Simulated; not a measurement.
# Single-point calculation, with input and output: Hf17SiN12 (charge +1) (part 2 of 2)

Continued. System: Hf17SiN12 (defect cell, 30 atoms in the cell, total charge +1). Method: DFT PBE, scalar-relativistic, plane waves, PAW, spin-polarised; cutoff 420 eV, 2×2×2 k-mesh, Gaussian smearing of 0.05 eV, collinear spins. The structure derives from a Materials Project entry.

## Output, continued
```
  k-point 1 ↑: bands = ["-41.5662", "-41.4800", "-41.4395", "-41.4362", "-41.4172", "-41.2895", "-41.2798", "-41.2691", "-41.2603", "-41.2338", ... 94 levels left out ..., "8.6255", "8.6271", "8.6304", "8.6329", "8.6351", "8.6384", "8.6395", "8.6432", "8.6443", "8.6511", "8.6528", "8.7316", "8.7359", "8.7441", "8.7511", "8.7542", "8.7565", "8.7592", "8.7607", "8.7620", "8.7637", "8.7674", "8.7701", "8.7717", "8.7754", "8.7776", "8.7791", "8.7818", "8.7846",
      "8.7858", "8.7880", "8.7888", "8.7907", "8.7955", "8.7974", "8.7995", "8.8027", "8.8038", "8.8064", "8.8074", "8.8094", "8.8115", "8.8132", "8.8152", "8.8206", "8.8226", "8.8238", "8.8243", "8.8278", "8.8329", "8.8347", "8.8360", "8.8373", "8.8404", "8.8416", "8.8454", "8.8495", "8.8552", "8.8612", "8.8628", "8.8643", "8.8663", "8.8719", "8.8751", "8.8773", "8.8808", "8.8862", "8.9596", "8.9637",
      "8.9657", "8.9690", "8.9756", "8.9772", "8.9808", "8.9821", "8.9850", "8.9915", "8.9948", "8.9967", "8.9997", "9.0028", "9.0055", "9.0074", "9.0125", "9.0158", "9.0211", "9.0213", "9.0269", "9.0372", "9.0381", "9.0433", "9.0479", "9.0533", "9.0628", "9.0684", "12.5459", "13.4838", "13.5736", "13.6066", "13.9077", "14.0262", "14.4151", "14.6948", "14.7155", "14.7766", "14.9033", "15.1847", "15.2668", "15.2770",
      "15.3905", "15.4227", "15.6248", "15.7085", "15.7189", "15.8061", "15.8330", "15.8719", "15.9775", "16.1721", "16.2661", "16.3324", "16.3558", "16.3727", "16.3925", "16.4652", "16.5182", "16.5839", "16.6537", "16.7068", "16.8966", "16.9654", "17.1993", "18.0225", "18.4296", "18.5772", "18.6542", "18.8032", "19.0206", "19.3587", "19.4806", "19.6541", "19.9832", "20.0493", "20.2499", "20.2869", "20.3541", "20.4303", "20.4715", "20.5634",
      "20.7297", "20.8138", "21.2548", "21.3670", "21.8677", "21.9527", "22.0656", "22.1826", "22.3748", "22.5290", "22.5904", "22.6678", "22.7255", "22.7868", "23.1113", "23.1447", "23.3307", "23.3827", "23.5225", "23.6292", "23.7535", "23.8320", "23.9791", "24.2492", "24.3727", "24.4925", "24.5427", "24.6060", "24.6473", "24.6611", "24.7578", "24.8202", "24.8486", "24.9504", "25.0216", "25.0614", "25.1630", "25.2172", "25.3780", "25.4738",
      "25.4925", "25.5491", "25.6723", "25.6983", "25.7364", "25.7955", "25.8392", "26.0043", "26.0130", "26.1729", "26.2563"]
  k-point 2 ↑: bands = ["-41.5664", "-41.4801", "-41.4409", "-41.4326", "-41.4189", "-41.2912", "-41.2781", "-41.2688", "-41.2599", "-41.2362", ... 94 levels left out ..., "8.6245", "8.6268", "8.6286", "8.6303", "8.6357", "8.6395", "8.6410", "8.6439", "8.6471", "8.6502", "8.6524", "8.7318", "8.7346", "8.7454", "8.7510", "8.7544", "8.7575", "8.7580", "8.7598", "8.7625", "8.7632", "8.7678", "8.7704", "8.7714", "8.7770", "8.7782", "8.7791", "8.7802", "8.7832",
      "8.7845", "8.7864", "8.7904", "8.7926", "8.7953", "8.7963", "8.8001", "8.8011", "8.8035", "8.8044", "8.8079", "8.8087", "8.8114", "8.8127", "8.8165", "8.8197", "8.8223", "8.8224", "8.8235", "8.8280", "8.8320", "8.8345", "8.8349", "8.8384", "8.8394", "8.8425", "8.8495", "8.8513", "8.8530", "8.8586", "8.8618", "8.8623", "8.8679", "8.8737", "8.8747", "8.8789", "8.8820", "8.8873", "8.9591", "8.9637",
      "8.9660", "8.9689", "8.9763", "8.9778", "8.9796", "8.9818", "8.9847", "8.9917", "8.9935", "8.9968", "8.9991", "9.0020", "9.0053", "9.0075", "9.0125", "9.0148", "9.0202", "9.0218", "9.0296", "9.0370", "9.0385", "9.0424", "9.0484", "9.0555", "9.0635", "9.0686", "12.7720", "13.3273", "13.6061", "13.9063", "13.9341", "14.0016", "14.0965", "14.6982", "14.7210", "14.8220", "14.8940", "14.9847", "15.0783", "15.2399",
      "15.2689", "15.3330", "15.4034", "15.7221", "15.7891", "15.8628", "15.9070", "16.0350", "16.0939", "16.1664", "16.1953", "16.2255", "16.3427", "16.3647", "16.4323", "16.5100", "16.6131", "16.6437", "16.7346", "16.8960", "16.9477", "17.1688", "17.2229", "18.3785", "18.4894", "18.6193", "18.6784", "18.8177", "18.8584", "19.1728", "19.3925", "19.4263", "19.6120", "19.7518", "20.1440", "20.2043", "20.3154", "20.3873", "20.4992", "20.5567",
      "20.7793", "21.2415", "21.3687", "21.4304", "21.9766", "21.9921", "22.0994", "22.2702", "22.3935", "22.5523", "22.6828", "22.8058", "22.9025", "23.0590", "23.1010", "23.3192", "23.3997", "23.5506", "23.5888", "23.6243", "23.6492", "23.7392", "23.8852", "23.9589", "24.0514", "24.1082", "24.3521", "24.4279", "24.5306", "24.5822", "24.6138", "24.6684", "24.7764", "24.8918", "25.0009", "25.0555", "25.1509", "25.2712", "25.4088", "25.4715",
      "25.5263", "25.5761", "25.6457", "25.7050", "25.7898", "25.8314", "25.8976", "25.9100", "26.0082", "26.1921", "26.2144"]
  k-point 7 ↓: bands = ["-41.5652", "-41.4773", "-41.4418", "-41.4376", "-41.4165", "-41.2849", "-41.2793", "-41.2717", "-41.2628", "-41.2288", ... 94 levels left out ..., "8.6240", "8.6246", "8.6291", "8.6306", "8.6349", "8.6361", "8.6410", "8.6425", "8.6461", "8.6514", "8.6534", "8.7336", "8.7418", "8.7462", "8.7482", "8.7561", "8.7575", "8.7602", "8.7612", "8.7625", "8.7637", "8.7663", "8.7694", "8.7715", "8.7761", "8.7772", "8.7789", "8.7792", "8.7812",
      "8.7844", "8.7846", "8.7872", "8.7888", "8.7938", "8.7965", "8.7979", "8.7999", "8.8017", "8.8049", "8.8055", "8.8124", "8.8136", "8.8156", "8.8170", "8.8186", "8.8197", "8.8246", "8.8281", "8.8287", "8.8297", "8.8327", "8.8344", "8.8380", "8.8402", "8.8431", "8.8476", "8.8500", "8.8566", "8.8583", "8.8598", "8.8615", "8.8649", "8.8679", "8.8693", "8.8773", "8.8803", "8.8888", "8.9615", "8.9645",
      "8.9701", "8.9718", "8.9759", "8.9814", "8.9819", "8.9845", "8.9848", "8.9905", "8.9937", "8.9951", "8.9996", "9.0002", "9.0032", "9.0065", "9.0109", "9.0137", "9.0156", "9.0206", "9.0299", "9.0327", "9.0388", "9.0418", "9.0449", "9.0501", "9.0642", "9.0713", "12.7911", "14.0844", "14.1542", "14.1984", "14.2199", "14.2727", "14.2987", "14.4800", "14.6092", "14.7996", "14.8789", "14.9284", "14.9756", "15.1137",
      "15.1358", "15.2119", "15.3439", "15.4101", "15.6966", "15.7820", "15.7970", "15.9266", "15.9737", "16.0943", "16.1484", "16.2467", "16.2820", "16.3170", "16.3816", "16.4919", "16.5534", "16.6012", "16.6282", "16.7405", "16.8313", "16.9749", "17.0918", "18.4973", "18.5320", "18.7256", "19.0321", "19.0637", "19.2158", "19.2538", "19.3774", "19.4932", "19.6382", "19.8224", "20.0241", "20.0594", "20.3845", "20.4820", "20.5843", "20.6007",
      "20.8871", "21.0030", "21.1349", "21.1773", "21.4203", "21.7160", "22.0961", "22.2250", "22.2440", "22.2897", "22.4118", "22.5706", "22.8570", "23.1769", "23.2814", "23.3232", "23.3475", "23.4099", "23.4329", "23.5960", "23.7268", "23.8015", "23.8297", "23.9599", "24.1054", "24.1432", "24.2969", "24.3385", "24.4560", "24.5201", "24.6775", "24.7076", "24.7958", "24.8734", "24.9393", "25.0149", "25.0375", "25.1403", "25.1728", "25.3034",
      "25.3188", "25.3606", "25.4782", "25.5347", "25.5733", "25.6098", "25.7136", "25.7523", "25.8180", "25.8941", "25.9655"]
--- Löwdin populations: 30 sites ---
  site symbol       q [e]    m [muB]
     0     Si      4.1661    -0.0000
     1     Hf     25.4687     0.0001
     2     Hf     25.4658     0.0001
     3     Hf     25.4333     0.0000
     4     Hf     25.4664     0.0001
     5     Hf     25.4733     0.0001
     6     Hf     25.2409     0.0000
     7     Hf     25.2559     0.0000
     8     Hf     25.2738     0.0000
     9     Hf     25.2460     0.0000
    10     Hf     25.2853     0.0000
    11     Hf     25.2944     0.0000
    12     Hf     25.4803     0.0000
    13     Hf     25.5120     0.0000
    14     Hf     25.4884     0.0000
    15     Hf     25.5209     0.0000
    16     Hf     25.5259     0.0000
    17     Hf     25.4941     0.0001
    18      N      5.6325     0.0000
    19      N      5.6326     0.0000
    20      N      5.6274     0.0000
    21      N      5.6304     0.0000
    22      N      5.6306     0.0000
    23      N      5.6350     0.0000
    24      N      5.6364     0.0000
    25      N      5.6250     0.0000
    26      N      5.6425     0.0000
    27      N      5.6223     0.0000
    28      N      5.6178     0.0000
    29      N      5.6355     0.0000
  spilling = 0.002654 (of n_electrons = 505.000000)
--- Bader charges: 30 sites ---
  site symbol  charge [e]  shift [e]    m [muB]
     0     Si     -1.1840     0.0006     0.0000
     1     Hf      1.2083     0.0014     0.0001
     2     Hf      1.1977     0.0014     0.0001
     3     Hf      1.2771     0.0014     0.0001
     4     Hf      1.2103     0.0015     0.0001
     5     Hf      1.1968     0.0012     0.0001
     6     Hf      1.8579     0.0017     0.0000
     7     Hf      1.8366     0.0015     0.0000
     8     Hf      1.7882     0.0013     0.0000
     9     Hf      1.8455     0.0015     0.0000
    10     Hf      1.8555     0.0020     0.0000
    11     Hf      1.7866     0.0015     0.0000
    12     Hf      1.1076     0.0016     0.0000
    13     Hf      1.2505     0.0012     0.0000
    14     Hf      1.0802     0.0013     0.0001
    15     Hf      1.2548     0.0013     0.0000
    16     Hf      1.1868     0.0012     0.0000
    17     Hf      1.0762     0.0013     0.0001
    18      N     -1.8793     0.0020     0.0000
    19      N     -1.7379     0.0024     0.0000
    20      N     -1.8695     0.0019     0.0000
    21      N     -1.7380     0.0025     0.0000
    22      N     -1.7307     0.0023     0.0000
    23      N     -1.8537     0.0017     0.0000
    24      N     -1.8337     0.0019     0.0000
    25      N     -1.8268     0.0020     0.0000
    26      N     -1.8422     0.0019     0.0000
    27      N     -1.8280     0.0019     0.0000
    28      N     -1.8412     0.0021     0.0000
    29      N     -1.8517     0.0021     0.0000
  estimated error of the sums over rays = 8.2e-4 e
```

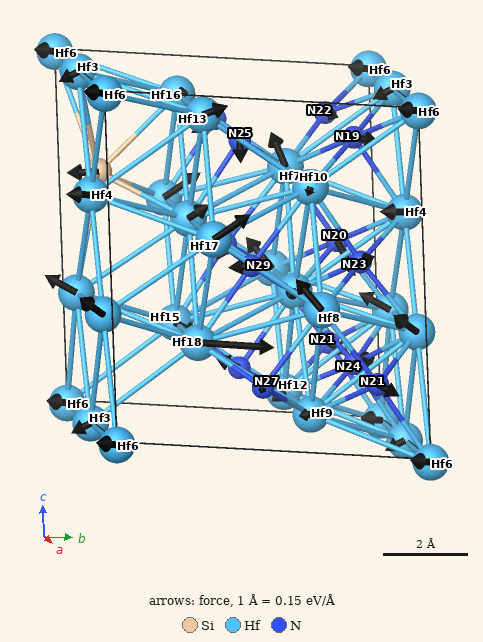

**Figure 1.** Forces on the atoms as black arrows (ball-and-stick view of the cell of the calculation, seen slightly off an axis; atoms are numbered from 1 in the order of the input). The largest act on Hf18 (0.28 eV/Å); Hf17 (0.16 eV/Å); Hf8 (0.16 eV/Å); Hf7 (0.15 eV/Å), among others. 

The run was set up as follows.

## The input
```yaml
crystal:
  lattice:
    - [-3.18806, -5.521881, 1.0e-06]
    - [0.0, 1.840627, -7.965282]
    - [7.97015, -2.760941, 0.0]
  atoms:
    - { symbol: Si, position: [0.1851431905, 0.0961712242, 0.6757889117], spin: 0.2 }
    - { symbol: Hf, position: [0.8407052636, -0.0050472259, 0.3431102117] }
    - { symbol: Hf, position: [0.4914976113, -0.0029374864, -0.0073435525] }
    - { symbol: Hf, position: [0.6685200086, -0.004214713, 0.6632686361] }
    - { symbol: Hf, position: [0.3309987044, -0.008999055, 0.3441538824] }
    - { symbol: Hf, position: [0.0071723565, -0.0010668103, -0.0078754467] }
    - { symbol: Hf, position: [0.3507953824, 0.6695681525, 0.7396802466] }
    - { symbol: Hf, position: [0.0202573814, 0.6657427851, 0.4106571856] }
    - { symbol: Hf, position: [0.6874754712, 0.6704837942, 0.0743833327] }
    - { symbol: Hf, position: [0.8560034469, 0.6692962757, 0.7406851507] }
    - { symbol: Hf, position: [0.5159565707, 0.6580243975, 0.4040646614] }
    - { symbol: Hf, position: [0.1858821383, 0.6656879379, 0.0787848764] }
    - { symbol: Hf, position: [0.8133519962, 0.3406661704, 0.9253430399] }
    - { symbol: Hf, position: [0.4793241682, 0.3342779735, 0.5903275944] }
    - { symbol: Hf, position: [0.1430401838, 0.3311117946, 0.2542028026] }
    - { symbol: Hf, position: [0.3134347569, 0.3369916329, 0.9249518655] }
    - { symbol: Hf, position: [0.9737842207, 0.3361286083, 0.5896909675] }
    - { symbol: Hf, position: [0.6410756591, 0.3257515221, 0.255712911] }
    - { symbol: "N", position: [0.6796013811, 0.8393197992, 0.8702370061] }
    - { symbol: "N", position: [0.353454146, 0.8256315252, 0.5358931556], spin: 0.2 }
    - { symbol: "N", position: [0.0103524359, 0.8378600336, 0.2062511619] }
    - { symbol: "N", position: [0.1795467335, 0.8290385425, 0.8801311354], spin: 0.2 }
    - { symbol: "N", position: [0.8307991173, 0.8245481231, 0.532816142], spin: 0.2 }
    - { symbol: "N", position: [0.5153936561, 0.8410132201, 0.2060048909] }
    - { symbol: "N", position: [0.5796867335, 0.4913631593, 0.8322981393] }
    - { symbol: "N", position: [0.244884232, 0.4857563294, 0.4987792872] }
    - { symbol: "N", position: [0.9101907233, 0.4871733263, 0.1686456829] }
    - { symbol: "N", position: [0.0813581049, 0.4915527257, 0.8341426068] }
    - { symbol: "N", position: [0.743089877, 0.4883567776, 0.4943248655] }
    - { symbol: "N", position: [0.4158170631, 0.4893823354, 0.1656328375] }
magnetization:
  spin_polarized: true
total_charge: 1
basis:
  ecutwfc: 420
  fft_grid_basis: typed
kpoints:
  mp_grid: { grid: [2, 2, 2] }
hamiltonian:
  xc: pbe
  pseudopotentials: { kind: paw }
scf:
  occupations: { method: gaussian, width: 0.05 }
output:
  forces: true
  stress: false
  eigenvalues: true
  bader: true
  write_density: true
  volumetric_format: npy
  populations: true
```

Command:
```bash
dft run input.yaml --threads 4 --pin off --max-ram 10240MiB --backend cpu --events-out ev --progress --plain --runs-dir out
```

## Key numbers

```csv
quantity,value
outcome,converged
electrons treated,505
free energy,−272565.7750 eV
Fermi energy,20.611 eV
gap on the k-point mesh,none (metallic)
net moment of the cell,0.00 μB
integrated absolute moment,0.00 μB
largest force (length of the vector),0.277 eV/Å
hardware,"4 threads of Arm Neoverse N1, 98 GiB of memory available, shared host"
wall time,5.4 min (CPU time 21 min)
peak memory,3.3 GiB
```

## Notes

The program warns: some starting moments were not kept. The cell is charged and computed with a neutralising background, so its energy and pressure depend on the cell and aren't those of a real crystal. Spin–orbit coupling is left out, which matters for Hf. The k-point mesh is coarse for a cell of this size, so the results may not be converged.
